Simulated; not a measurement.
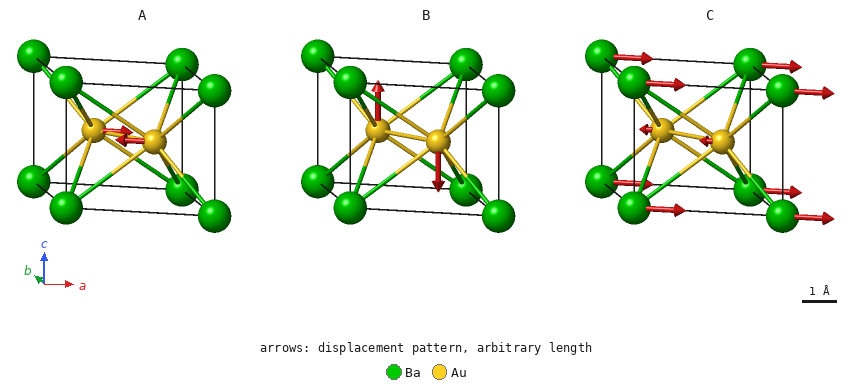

Three optical modes of crystalline BaAu2 relaxed at 3 GPa at the zone centre, in no order (one member of each degenerate set). The red arrows give the relative displacements of the atoms. The picture is a ball-and-stick view of the cell of the calculation, seen from a free direction.

All numbers below come from an electronic-structure code, DFT LDA, scalar-relativistic, plane waves, PAW. Settings: plane-wave cutoff 420 eV; k-point mesh 12 × 12 × 10; occupations fermi dirac; smearing width 0.15 eV; target pressure 3 GPa; no spin polarisation.

The frequencies depend somewhat on the k-mesh and the smearing.

**Order them from the lowest to the highest frequency (imaginary ones first).**

B (53 cm⁻¹), C (99 cm⁻¹), A (126 cm⁻¹). B, B₁g: The Ba atoms stay at rest; all motion is along c; atoms of one kind move against one another, with no net shift of their sublattice. C, E₁u: The Ba sublattice moves against the Au sublattice, along a; the kinetic energy is shared as Ba 74 %, Au 26 %. A, E₂g: The Ba atoms stay at rest; all motion is along a; atoms of one kind move against one another, with no net shift of their sublattice. The crystal is metallic in this run.

Time and hardware: the LDA phonon run behind this needed 3.5 min on one thread of Arm Neoverse V2, with a peak memory of 1.7 GiB. Launch command: `dft run input.yaml --threads 1 --pin off --max-ram 3072MiB --backend cpu --events-out ev --progress --plain --runs-dir out`. The host was shared, and the program was a development build.
